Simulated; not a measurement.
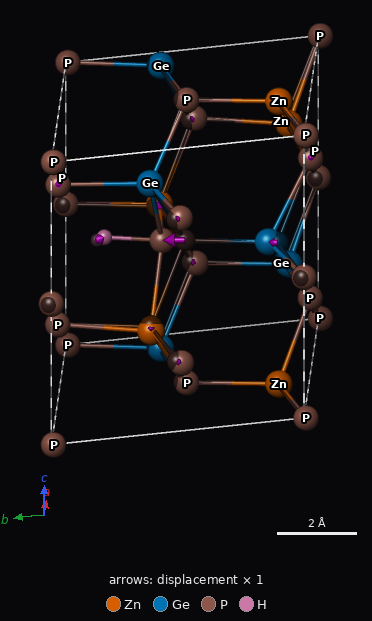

This is a relaxation of a defect cell of composition Zn₄Ge₄P₈H (cell charge −1). The starting structure is drawn faded, the final one solid; purple arrows show the displacements, at their true length.

A ball-and-stick model of the cell of the calculation (origin shifted), seen from a free direction.

Case: H interstitial, charge -1, atoms relaxed.

Theory: DFT PBE, scalar-relativistic, plane waves, PAW. (plane-wave cutoff 420 eV; k-point mesh 2 × 2 × 2; occupations gaussian; smearing width 0.02 eV; mesh shifted by (0.5, 0.5, 0.5); no spin polarisation; atoms relaxed in a fixed cell; force threshold 0.02 eV/Å; at most 60 steps)

### Atoms of which element are displaced furthest, and by how much?

Phosphorus: up to 0.59 Å, against 0.25 Å for hydrogen.

### Describe the change and its energy.

A P atom moves most: 0.59 Å roughly along [1 3 0]. By element the largest moves are P 0.59 Å, H 0.25 Å, Ge 0.23 Å, Zn 0.16 Å. The cell stays as it was. Some distances before and after: H–P 2.245 → 1.474 Å, Ge–P 2.360 → 2.710 Å, P–Zn 2.381 → 2.329 Å, Ge–P 2.360 → 2.411 Å. New near contacts form: H–P (2.24 → 1.47 Å). Among the angles between lasting bonds that change: P–Zn–P 110.6° → 93.3°, P–Zn–P 108.9° → 92.6°, Ge–P–Ge 109.8° → 94.7°. Over 8 geometry steps the energy falls by 0.787 eV per cell of the calculation. Largest force component: 0.68 eV/Å at the start, 0.015 eV/Å at the end.

Limits of the set-up: the periodic images lie only 6.7 Å apart, so the values are limited by the cell's size; the cell is charged, on a uniform background, and energies carry no finite-size correction.

The PBE relaxation behind this (17 atoms in its input) took 29 s on 4 threads of AMD EPYC 9R14 (Zen 4), with a peak memory of 0.92 GiB. Launch command: `dft run input.yaml --threads 4 --pin off --max-ram 8192MiB --backend cpu --events-out ev --progress --plain --runs-dir out`. The host was shared, and the program was a development build.
